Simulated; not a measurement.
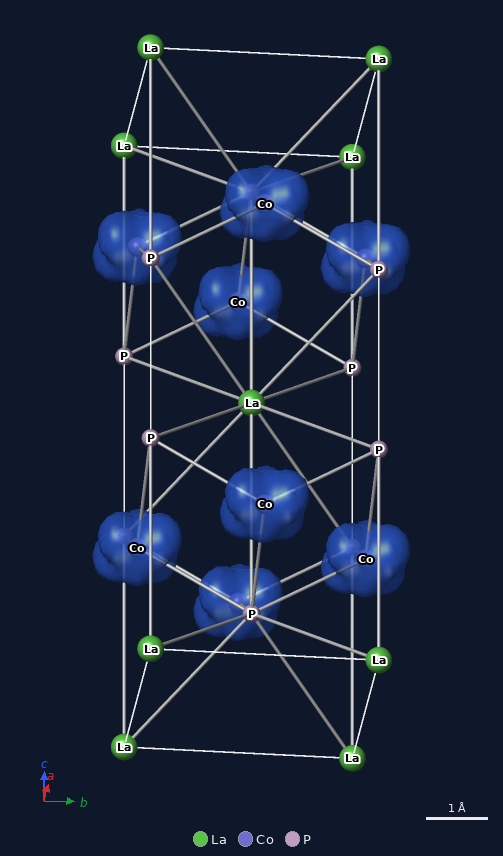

LaCo2P2. Isosurface of the spin density (up minus down) at +0.08 e/Å³ (blue), seen at an oblique angle. Sticks mark near contacts.

Space group I4/mmm; a structure from a database of computed crystals, not necessarily the ambient phase; computed pressure about −4 GPa in this cell; spin-polarised.

These are results of Kohn-Sham DFT of a periodic cell, PBEsol, built-in PAW, not measurements.

Core electrons are frozen (PAW), and the valence fields are smoothed inside the atomic spheres.

```
La Co P
1.0
     3.80038    0.00000    0.00000
     0.00000    3.80038    0.00000
     0.00000    0.00000   11.01410
La Co P
2 4 4
Direct
  0.00000 0.00000 0.00000
  0.50000 0.50000 0.50000
  0.50000 0.00000 0.25000
  0.00000 0.50000 0.75000
  0.00000 0.50000 0.25000
  0.50000 0.00000 0.75000
  0.00000 0.00000 0.64965
  0.50000 0.50000 0.14965
  0.00000 0.00000 0.35035
  0.50000 0.50000 0.85035
```

Question: Which atoms carry the moments, and with what signs?

Answer: The spin density sits on Co: +0.5 μB (×4) in one cell of 10 atoms: parallel moments (a ferromagnetic arrangement) in this solution. The cell of the calculation (5 atoms) carries 1.0 μB of net spin moment.

Timing: a run of the PBEsol single point behind this (5 atoms in its input) took 84 s of wall time on one thread of Intel Xeon at 2.3 GHz, with a peak memory of 0.8 GiB. The command was `dft run input.yaml --threads 1 --pin off --max-ram 3584MiB --backend cpu --events-out ev --progress --plain --runs-dir out`. The host was shared, and the program was a development build.
